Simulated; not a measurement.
```
CELL_PARAMETERS angstrom
3.20444 0.00000 0.00000
-1.60222 2.77513 0.00000
0.00000 0.00000 7.69941
ATOMIC_POSITIONS crystal
Co 0.66667 0.33333 0.33231
Co 0.33333 0.66667 0.66564
Co 0.00000 0.00000 0.99898
O 0.66667 0.33333 0.08435
O 0.33333 0.66667 0.41769
O 0.00000 0.00000 0.75102
```

Space group R3m; a cell that goes back to a database of computed crystals (as listed there, or changed since), not necessarily the ambient phase; not relaxed (largest force 0.3 eV/Å); computed pressure about 2 GPa in this cell; spin-polarised.

Computed with Kohn-Sham DFT of a periodic cell, PBE, built-in PAW.

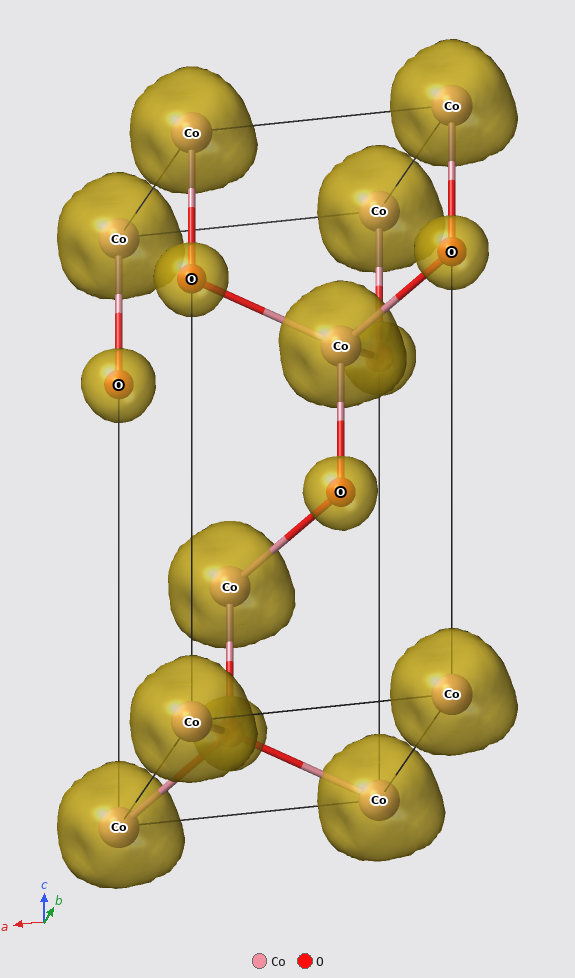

CoO. Isosurface of the spin density (up minus down) at +0.3 e/Å³ (yellow), seen at an oblique angle. Sticks mark near contacts.

In a PAW calculation such maps are meaningful between the atoms, not at the nuclei.

Where is the spin, and how is it ordered?

Answer. The largest spin moments sit on Co: +2.4 μB (×3) in one cell of 6 atoms, with smaller moments on other sites: O (up to +0.36 μB): parallel main moments (a ferromagnetic arrangement) in this solution. The cell of the calculation (2 atoms) carries 3.0 μB of net spin moment.

The PBE single point behind this (2 atoms in its input) took 6.7 s (wall time) on 2 threads of Arm Neoverse V1, with a peak memory of 0.34 GiB. Launch command: `dft run input.yaml --threads 2 --pin off --max-ram 5632MiB --backend cpu --events-out ev --progress --plain --runs-dir out`. The host was shared with other jobs. The program was a development build.
